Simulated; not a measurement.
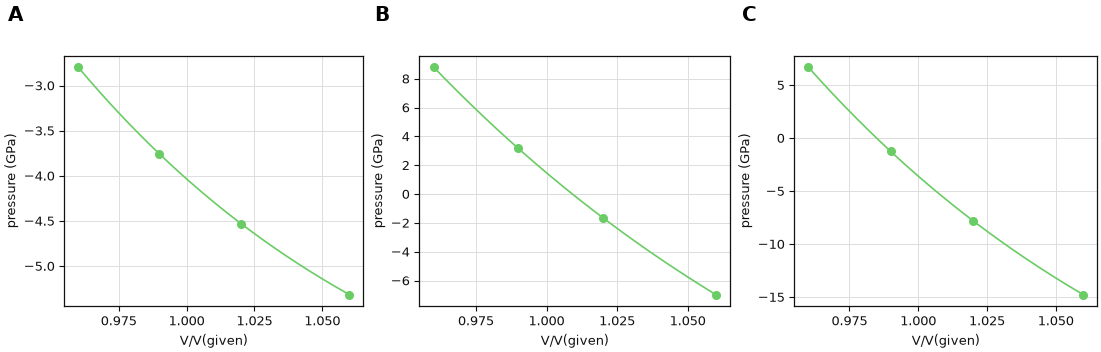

Each panel shows the pressure against V/V(given) for one of these solids: AgI, P4/nmm (No. 129), 31.5 Å³/atom; MoS₂, R3m (No. 160), 17.7 Å³/atom; SnPt₃, Pm-3m (No. 221), 16.0 Å³/atom.

How it was computed, with an electronic-structure code: periodic Kohn-Sham DFT of a crystal at fixed atoms, scaled to the stated factor times the given cell; pressure positive in compression, energy less spherical unpolarised free atoms. Level: LDA.

**Match the panels to the solids.**

A is AgI (pressure from −5.317 GPa to −2.795 GPa); B is MoS₂ (pressure from −7.0 GPa to 8.8 GPa); C is SnPt₃ (pressure from −14.8 GPa to 6.7 GPa).

For AgI, limits of the calculation: PAW files made with PBE; field gradient without spin-orbit coupling on heavy atoms; no spin-orbit coupling on heavy atoms; the volumes run don't bracket the minimum of the energy, so any equilibrium value is extrapolated; the atomic fractions, and in a volume scan the shape, are frozen while scaling, which makes layered, chain and framework solids too stiff.

For MoS₂, limits of the calculation: field gradient without spin-orbit coupling on heavy atoms; the atomic fractions, and in a volume scan the shape, are frozen while scaling, which makes layered, chain and framework solids too stiff.

For SnPt₃, limits of the calculation: PAW files made with PBE; field gradient without spin-orbit coupling on heavy atoms; no gap: field gradients move with the k mesh; no spin-orbit coupling on heavy atoms.

Cost: 12 timed runs behind this (inputs of 3 to 4 atoms) took 6.2 to 90 s of wall time each (median 13 s), on one thread of various Arm Neoverse and Intel Xeon processors. Launch command: `dft run input.yaml --threads 1 --pin off --max-ram 4096MiB --backend cpu --events-out ev --progress --plain --runs-dir out`. The hosts were shared with other jobs. The program was a development build.
